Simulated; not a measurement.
ZrS₂: several calculations on one system

Part 1: Vibrations

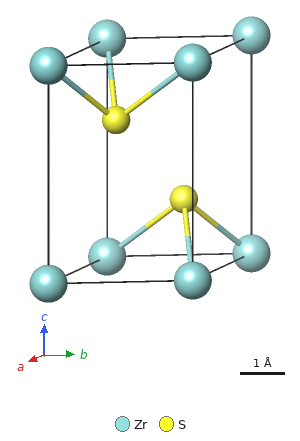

Phonons of solid ZrS$_{2}$ relaxed at 20 GPa, at the zone centre. A ball-and-stick model of the cell of the calculation, seen slightly off an axis.

Computed with an electronic-structure code, DFT PBEsol, scalar-relativistic, plane waves, PAW.

The input:
```yaml
crystal:
  lattice:
    - [3.3626581251, 0.0, 0.0]
    - [-1.6813290626, 2.9121473606, 0.0]
    - [0.0, 0.0, 5.1576063184]
  atoms:
    - { symbol: Zr, position: [0.0, 0.0, 0.0] }
    - { symbol: S, position: [0.3333333333, 0.6666666667, 0.2953670635] }
    - { symbol: S, position: [0.6666666667, 0.3333333333, 0.7046329365] }
basis:
  ecutwfc: 420
kpoints:
  mp_grid: { grid: [12, 12, 8] }
hamiltonian:
  xc: pbesol
scf:
  occupations: { method: fermi_dirac, width: 0.15 }
output:
  eigenvalues: true
phonons:
  method: dfpt
  eigenvectors: true
```

Launched with:
```bash
dft run input.yaml --threads 1 --pin off --max-ram 3072MiB --backend cpu --events-out ev --progress --plain --runs-dir out
```

The frequencies depend somewhat on the k-mesh and the smearing.

**Which optical modes does it have, at what frequencies, and is it stable there?**

The calculation's cell holds 3 atoms, so there are 6 optical modes, in 4 levels. The optical modes span E_u + E_g + A₂u + A₁g. No level is unstable.

```tsv
level	symmetry	frequency (cm⁻¹)	activity
1	E_u	216	infrared-active
2	E_g	269	Raman-active
3	A₂u	394	infrared-active
4	A₁g	397	Raman-active
```

In this calculation the crystal has no gap, so free carriers would screen its infrared response.

The modes drawn as arrows (one member of each degenerate set):

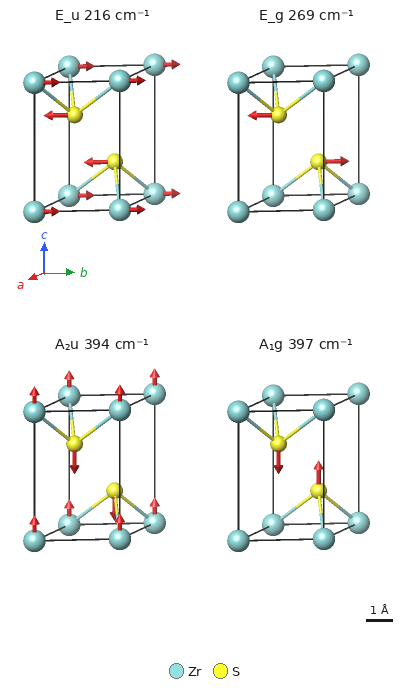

Part 2: One mode

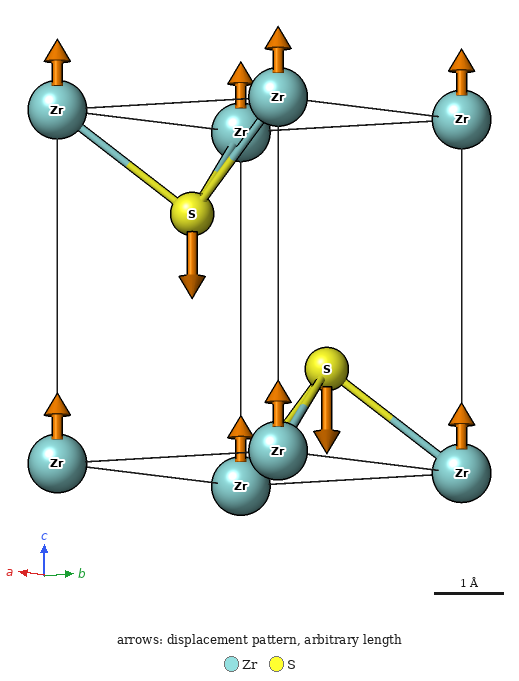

One vibrational mode of crystalline ZrS2 relaxed at 12 GPa at the zone centre. Displacements are drawn as orange arrows; their common scale and sign are arbitrary. The picture is a ball-and-stick view of the cell of the calculation, seen from a free direction.

Computed with an electronic-structure code, DFT PBE+D3(BJ), scalar-relativistic, plane waves, PAW. (plane-wave cutoff 420 eV; k-point mesh 12 × 12 × 8; occupations fermi dirac; smearing width 0.15 eV; target pressure 12 GPa; no spin polarisation)

The frequencies depend somewhat on the k-mesh and the smearing.

### Describe the mode and give its frequency.

This is the A₂u mode at 11.1 THz, optical level 3 of 4, counted from below, infrared-active by symmetry. The S sublattice moves against the Zr sublattice, along c; the kinetic energy is shared as S 59 %, Zr 41 %. In this calculation the crystal has no gap, so free carriers would screen its infrared response.

Part 3: Softest mode

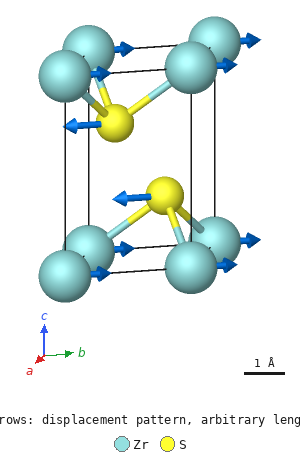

The lowest optical mode of crystalline ZrS2 relaxed at 16 GPa, space group P-3m1 (No. 164), at the zone centre. The blue arrows are the displacements of the atoms (eigenvector over the root of the mass), of arbitrary overall length and sign. A ball-and-stick model of the cell of the calculation, seen slightly off an axis.

Theory: DFT PBE+D3(BJ), scalar-relativistic, plane waves, PAW. Set-up: plane-wave cutoff 420 eV; k-point mesh 12 × 12 × 8; occupations fermi dirac; smearing width 0.15 eV; target pressure 16 GPa; no spin polarisation.

The frequencies depend somewhat on the k-mesh and the smearing.

**Is this crystal at a minimum with respect to the drawn distortion?**

Yes: this softest mode has a real frequency, and so have all others here. That speaks for this wave vector alone: the rest of the zone isn't judged here. This is the E_u mode (doubly degenerate; one member of the set is drawn) at 6.22 THz, the lowest optical level, infrared-active by symmetry. The S sublattice moves against the Zr sublattice, along b; the kinetic energy is shared as S 59 %, Zr 41 %. In this calculation the crystal has no gap, so free carriers would screen its infrared response.

Wall time of the runs: PBEsol phonon run, 30 s; PBE+D3(BJ) phonon run (2 runs), 75 s to 1.7 min each. They ran on one thread of various AMD EPYC and Intel Xeon processors. This isn't a like-for-like benchmark. The hosts were shared with other jobs. The program was a development build.
